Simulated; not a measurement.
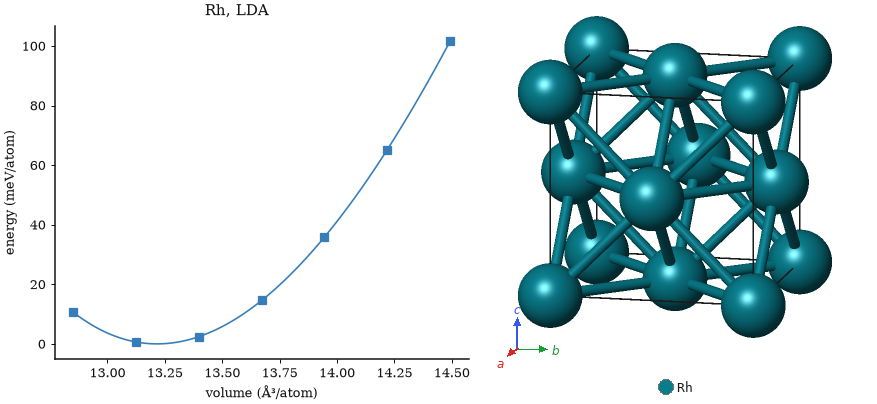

The plot gives the computed energy against volume for Rh, space group Fm-3m (No. 225). The conventional cell is drawn beside the plot.

Starting cell:
```cif
data_structure
_symmetry_space_group_name_H-M 'P 1'
_symmetry_Int_Tables_number 1
_cell_length_a 2.6840
_cell_length_b 2.6840
_cell_length_c 2.6840
_cell_angle_alpha 60.000
_cell_angle_beta 60.000
_cell_angle_gamma 60.000
_cell_volume 13.67
loop_
_atom_site_label
_atom_site_type_symbol
_atom_site_fract_x
_atom_site_fract_y
_atom_site_fract_z
_atom_site_occupancy
Rh1 Rh 0.00000 0.00000 0.00000 1
```

How it was computed, with an electronic-structure code: plane-wave DFT, no spin polarisation; energies at scaled volumes of the given cell, shape and fractions fixed, counted from the fit's minimum, third-order Birch-Murnaghan fit. Level: LDA.

```
       setting        value
        k mesh     12×12×12
   occupations  Fermi–Dirac
smearing width      0.05 eV
    potentials   built-in PAW
   wave cutoff       420 eV
density cutoff      1680 eV
```

This calculation gives: equilibrium volume 13.22 Å³/atom and bulk modulus 319 GPa.

Now the level changes from LDA to PBE. How do these quantities change?

The equilibrium volume rises from 13.22 to 14.04 Å³/atom (+6.2 %) and the bulk modulus falls from 319 to 258 GPa (−19 %). As usual, the local density approximation binds more tightly than this gradient-corrected functional.

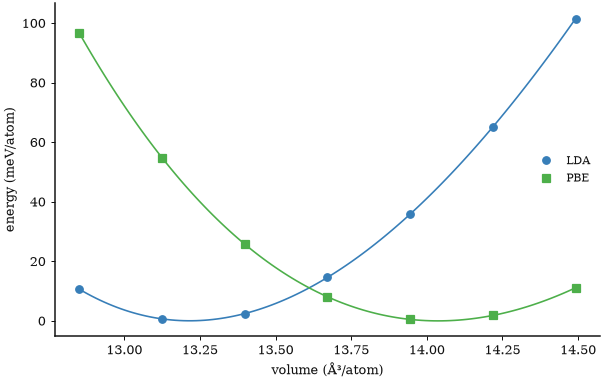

The two results together.

V0 and the bulk modulus come from third-order Birch–Murnaghan fits.

Wall times: PBE single point (7 runs), 0.6 to 0.84 s each; LDA single point (7 runs), 0.68 to 1 s each; PBE equation of state, 4.7 s; LDA equation of state, 5.6 s. They ran on 2 threads of AMD EPYC 7R43 (Zen 3). The times give a sense of scale, and aren't a controlled comparison. The hosts were shared, and the program was a development build.
